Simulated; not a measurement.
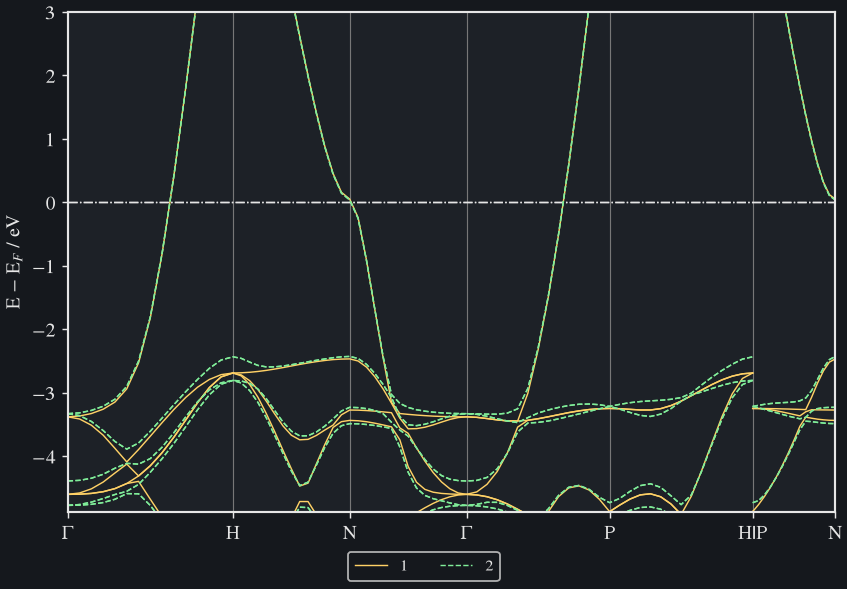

Band structures of bcc Ag, space group Im-3m (No. 229), 1 atom in the primitive cell (cubic a = 3.311 Å), by two methods on the same cell. Each is counted from its own Fermi level.

Which curve is which? The methods: PBEsol+SOC, PBEsol.

Answer. 1 is PBEsol; 2 is PBEsol+SOC. PBEsol gives a metal and PBEsol+SOC gives a metal. Spin-orbit coupling splits levels that are degenerate without it.

Settings. PBEsol: built-in PAW, no spin polarisation, no spin-orbit coupling, 11×11×11 k mesh, 420 eV cutoff, Fermi-Dirac smearing of 0.05 eV. PBEsol+SOC: built-in PAW, spin-orbit coupling, no magnetisation, 11×11×11 k mesh, 420 eV cutoff, Fermi-Dirac smearing of 0.05 eV.

The cell is at −7 GPa in PBEsol and −7 GPa in PBEsol+SOC. The PAW data sets were made with another functional. This isn't the form of Ag at room conditions, which is fcc.

Wall times: PBEsol band structure, 0.93 s; PBEsol band structure with spin-orbit coupling, 4.5 s. They ran on 2 threads of Arm Neoverse V2. This isn't a like-for-like benchmark. The hosts were shared, and the program was a development build.
